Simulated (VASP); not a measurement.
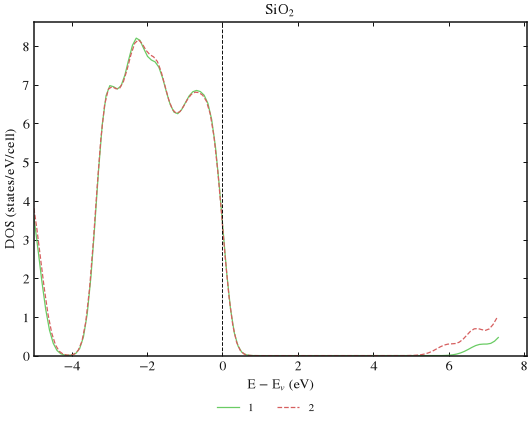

Total densities of states of SiO₂, space group P6_422 (No. 181), 9 atoms in the cell (a = 5.061 Å, c = 5.541 Å (hexagonal axes)), by two methods on the same cell. The DOS curves are built from the levels of the k mesh with Gaussians 0.55 eV wide, which also blur the band edges; ripples of that width can come from the mesh. Each is counted from its own valence-band top.

### Which curve is which? The methods: r2SCAN, LDA.

1 is r2SCAN; 2 is LDA. r2SCAN gives a gap of 6.29 eV and LDA gives a gap of 5.44 eV.

Settings. r2SCAN: VASP PAW PBE potentials, release 64 (Si, O), no spin polarisation, no spin-orbit coupling, 6×6×6 k mesh, 520 eV cutoff, Gaussian smearing of 0.02 eV (VASP). LDA: VASP PAW LDA potentials, release 64 (Si, O), no spin polarisation, no spin-orbit coupling, 6×6×6 k mesh, 520 eV cutoff, Gaussian smearing of 0.02 eV (VASP).

Gaps are the smallest over all k points computed. LDA, GGA and most meta-GGA functionals understate gaps. The usual form of SiO2 is α-quartz. r2SCAN: the PAW data sets were made with another functional.

Wall time of the runs with 9 atoms in the input: LDA band structure, 2.1 min; r2SCAN band structure, 9.1 min. They ran on 2 MPI ranks of AMD EPYC 9R14 (Zen 4). Launch command: `mpirun -np 2 vasp_std > vasp.out`. This isn't a like-for-like benchmark. The hosts were shared with other jobs, which can slow a run.
